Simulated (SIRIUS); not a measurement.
# A series of single points on Al

System: Al (1 atom in the cell).
Method: Kohn-Sham DFT of a periodic cell, PBEsol, dojo-sr-pbesol-0.4.1-standard, no spin polarisation (SIRIUS 7.12.0).

The 7 runs differ only in the geometry, by an even scaling of the cell at fixed fractional positions. The structure derives from a Materials Project entry.

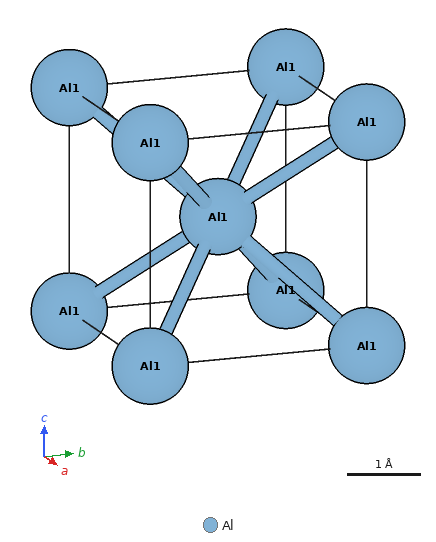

Figure 1. The structure of run 4 (ball-and-stick view of the cell 2 times as large as that of the calculation, set on its symmetry axes, seen slightly off an axis; atoms are numbered from 1 in the order of the input).

## Input of run 4
```
{
  "control": {
    "processing_unit": "cpu",
    "verbosity": 2,
    "num_bands_to_print": 7,
    "print_forces": true,
    "print_stress": true
  },
  "parameters": {
    "electronic_structure_method": "pseudopotential",
    "xc_functionals": ["XC_GGA_X_PBE_SOL", "XC_GGA_C_PBE_SOL"],
    "gk_cutoff": 6.4,
    "pw_cutoff": 12.8,
    "ngridk": [12, 12, 12],
    "shiftk": [0, 0, 0],
    "smearing": "fermi_dirac",
    "smearing_width": 0.0018374661,
    "num_bands": 7,
    "num_mag_dims": 0,
    "num_dft_iter": 100,
    "energy_tol": 1e-08,
    "density_tol": 1e-06
  },
  "iterative_solver": {
    "type": "davidson",
    "min_tolerance": 1e-10
  },
  "mixer": {
    "type": "anderson",
    "beta": 0.7,
    "max_history": 8
  },
  "settings": {
    "tol_ne": 1e-10,
    "pseudo_grid_cutoff": 6.5
  },
  "unit_cell": {
    "lattice_vectors": [
      [-0.57735026919, 0.57735026919, 0.57735026919],
      [0.57735026919, -0.57735026919, 0.57735026919],
      [0.57735026919, 0.57735026919, -0.57735026919]
    ],
    "lattice_vectors_scale": 5.208220536,
    "atom_coordinate_units": "lattice",
    "atom_types": ["Al"],
    "atom_files": {
      "Al": "Al.json"
    },
    "atoms": {
      "Al": [
        [0.0, 0.0, 0.0]
      ]
    }
  }
}
```

Command:
```bash
upf_to_json Al.upf
OMP_NUM_THREADS=1 sirius.scf --input=sirius.json --output=out.json --task=0
```

Lattice vectors (Å) and fractional positions of run 4:
```
  -1.591219    1.591219    1.591219
   1.591219   -1.591219    1.591219
   1.591219    1.591219   -1.591219
Al  0.000000  0.000000  0.000000
```

Run 5 has the same physical settings and fractional positions; its lattice vectors (Å) are:
```
  -1.601757    1.601757    1.601757
   1.601757   -1.601757    1.601757
   1.601757    1.601757   -1.601757
```

## Results, with one run withheld

| run | volume per atom (Å³) | free energy per atom, from the lowest run given (meV) | pressure (GPa) |
| --- | --- | --- | --- |
| 1 | 15.149 | 31.68 | 7.85 |
| 2 | 15.471 | 18.03 | 5.74 |
| 3 | 15.793 | 8.41 | 3.85 |
| 4 | 16.116 | 2.41 | 2.13 |
| 5 | 16.438 | ? | ? |
| 6 | 16.760 | 0.00 | −0.85 |
| 7 | 17.083 | 3.02 | −2.14 |

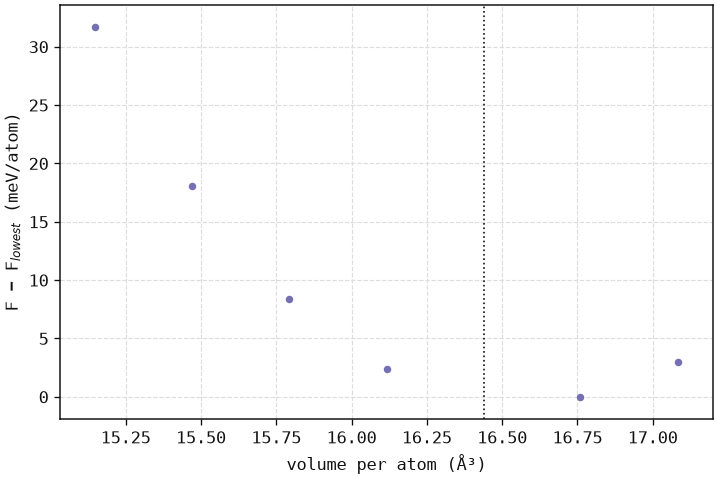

Figure 2. Free energy per atom of the runs given; the dotted line marks run 5.

Fit the runs given and predict run 5.

A cubic polynomial in V^(−2/3) (the Birch–Murnaghan form), fitted to the 6 runs given, misses them by at most 0.01 meV per atom. With x = V^(−2/3) − 0.15724 Å⁻², it reads F = 3.5352 + 2416.5 x + 3.6094e+05 x² + 44383 x³ (meV per atom). At run 5 it gives −0.29 meV per atom, and the run itself gives −0.30. The slope of the fit gives a pressure −dF/dV of 0.57 GPa there, and the run prints 0.57 GPa. The fit has its minimum at 16.565 Å³ per atom, where V d²F/dV² gives 73.4 GPa: the bulk modulus at this level, since symmetry fixes the shape and the positions.

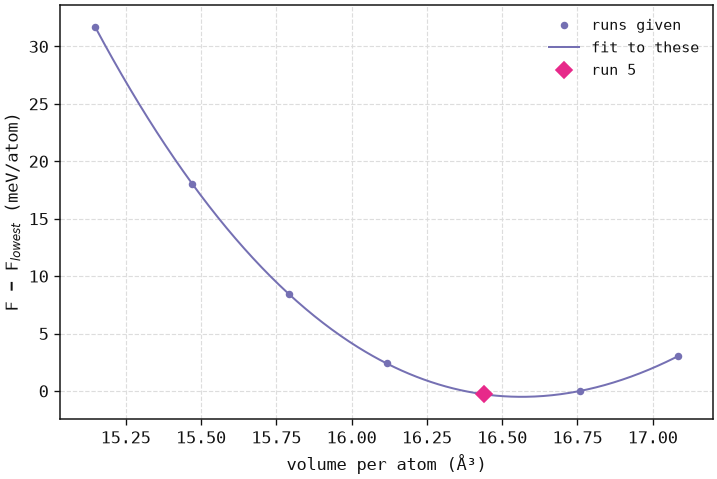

Figure 3. The fit and the withheld run.

## Some lines of the output (run 5)
```
[...]
[find] Efermi                         :       0.28986004
[find] Total energy                   :      -2.31619042 (Ha),      -4.63238084 (Ry)
[find] Free energy (E-TS)             :      -2.31633866 (Ha),      -4.63267731 (Ry)
[find] Efermi                         :       0.28986293
[find] Total energy                   :      -2.31619047 (Ha),      -4.63238093 (Ry)
[find] Free energy (E-TS)             :      -2.31633870 (Ha),      -4.63267741 (Ry)
[find] Efermi                         :       0.28986171
[find] Total energy                   :      -2.31619048 (Ha),      -4.63238095 (Ry)
[find] Free energy (E-TS)             :      -2.31633872 (Ha),      -4.63267743 (Ry)
[find] Efermi                         :       0.28986215
[find] Total energy                   :      -2.31619048 (Ha),      -4.63238096 (Ry)
[find] Free energy (E-TS)             :      -2.31633872 (Ha),      -4.63267744 (Ry)
[find] Efermi                         :       0.28986226
[find] Efermi                         :       0.28986236
```

Cost: 7 timed runs behind this (PBEsol single point) took 6.8 to 7.7 s of wall time each (median 6.9 s), on one thread of Intel Xeon Platinum 8259CL (Skylake/Cascade Lake). The hosts were shared with other jobs.
